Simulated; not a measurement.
A structure file:

```cif
data_structure
_symmetry_space_group_name_H-M 'P 1'
_symmetry_Int_Tables_number 1
_cell_length_a 5.7454
_cell_length_b 5.7454
_cell_length_c 5.7454
_cell_angle_alpha 90.000
_cell_angle_beta 90.000
_cell_angle_gamma 90.000
_cell_volume 189.65
loop_
_atom_site_label
_atom_site_type_symbol
_atom_site_fract_x
_atom_site_fract_y
_atom_site_fract_z
_atom_site_occupancy
As1 As 0.71519 0.75000 0.23259 1
As2 As 0.21519 0.75000 0.73259 1
As3 As 0.21519 0.25000 0.23259 1
As4 As 0.71519 0.25000 0.73259 1
Ga1 Ga 0.50000 0.50000 0.00000 1
Ga2 Ga 0.00000 0.50000 0.50000 1
Ga3 Ga 0.00000 0.00000 0.00000 1
Ga4 Ga 0.50000 0.00000 0.50000 1
```

### What does this file describe?

It has the composition GaAs. The atoms as placed leave only P1. It is a distorted form of a face-centred cubic structure, space group F-43m (No. 216) within 0.45 Å: zinc blende (sphalerite type). Content of the cell: 4 Ga, 4 As (Z = 4). The polyhedra are GaAs4 tetrahedra; they share corners. Each As atom has four Ga in a distorted tetrahedral arrangement at 2.32 to 2.66 Å around it. The Ga atoms are each bonded to four As in a distorted tetrahedral arrangement at 2.32 to 2.66 Å. The bonds build a three-dimensional framework.

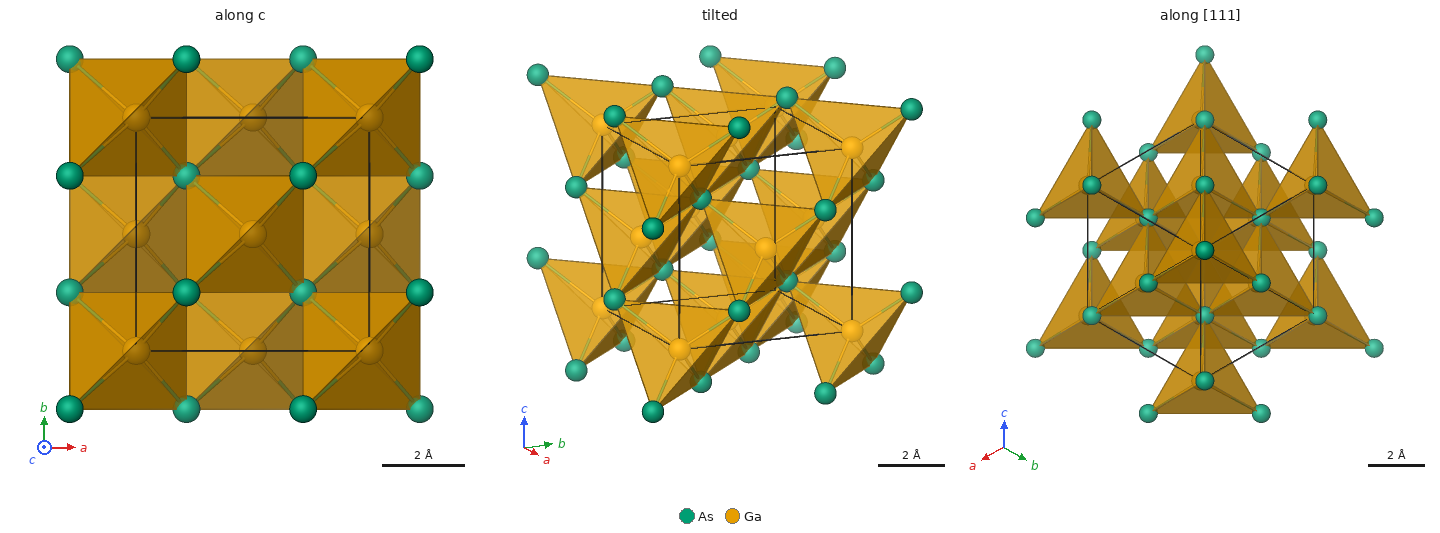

An orthographic polyhedral view of the structure, along the c axis, slightly off an axis and along [111]. One drawn cell (a repeat of the simulation cell) is framed, with atoms on its boundary repeated. Some atoms of the next cells are drawn as well. Colours: gallium orange, arsenic teal.

The initial geometry was a structure as deposited in the Crystallography Open Database. The cell was then strained or its atoms displaced on purpose. It was the input of a calculation with the program.

At this level of theory the cell isn't at rest (force components up to 1.7 eV/Å), so its distances can differ from those at equilibrium, the more so the softer the solid.

The PBE single point behind this (2 atoms in its input) took 31 s of wall time on 2 threads of Intel Xeon at 2.5 GHz (Skylake/Cascade Lake), with a peak memory of 0.73 GiB. The command was `dft run input.yaml --threads 2 --pin off --max-ram 5120MiB --backend cpu --events-out ev --progress --plain --runs-dir out`. The host was shared, and the program was a development build.
